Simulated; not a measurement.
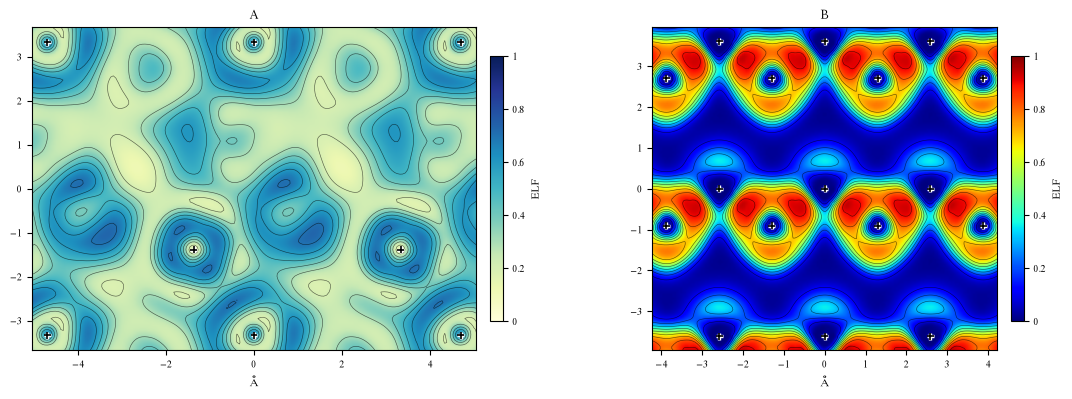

The ELF of 2 systems, each on a plane through atoms (crosses mark nuclei in the plane).

All numbers below come from DFT, r2SCAN, plane waves, PAW.

System 1: SiRu, the (011) plane of the conventional cell. Space group P2₁3; a cell that goes back to a database of computed crystals (as listed there, or changed since), not necessarily the ambient phase; started from the database structure prototype, which need not be the ambient phase; computed without spin polarisation.

```xyz
8
Lattice="4.7048 0.0000 0.0000 0.0000 4.7048 0.0000 0.0000 0.0000 4.7048" Properties=species:S:1:pos:R:3 pbc="T T T"
Si    0.7642    1.5883    3.1166
Si    1.5883    3.1166    0.7642
Si    3.1166    0.7642    1.5883
Si    3.9407    3.9407    3.9407
Ru    4.0960    2.9612    1.7436
Ru    2.9612    1.7436    4.0960
Ru    1.7436    4.0960    2.9612
Ru    0.6088    0.6088    0.6088
```

System 2: BN, the (100) plane of the conventional cell. Space group Imm2; started from the measured structure prototype, which need not be the ambient phase; changed on purpose from its base cell (shear xy strain +2.6%).

```
CELL_PARAMETERS angstrom
-1.78118 1.78118 0.00000
1.82847 1.82847 0.00000
0.00000 0.00000 -3.60965
ATOMIC_POSITIONS crystal
B 0.00000 0.00000 0.99988
B 0.50000 0.50000 0.49988
N 0.00000 0.50000 0.75012
N 0.50000 0.00000 0.25012
```

Q: Which map belongs to which system?

A: Panel A is system 1, SiRu: the plane holds Si and Ru. Si–Ru (2.38 Å): the ELF peaks at about 0.70 in the valence shell of Si, 0.9 Å from its nucleus, and is about 0.50 at the midpoint. Panel B is system 2, BN: the plane holds B and N. B–N (1.58 Å): the ELF peaks at about 0.95 between the atoms; a polar covalent bond.

Cost: of two timed runs behind this (r2SCAN single point; inputs of 2 to 8 atoms), the shorter took 2.6 s of wall time and the longer 11 s, on 4 threads of Arm Neoverse V1. Launch command: `dft run input.yaml --threads 4 --pin off --max-ram 5529MiB --backend cpu --events-out ev --progress --plain --runs-dir out`. The hosts were shared with other jobs. The program was a development build.
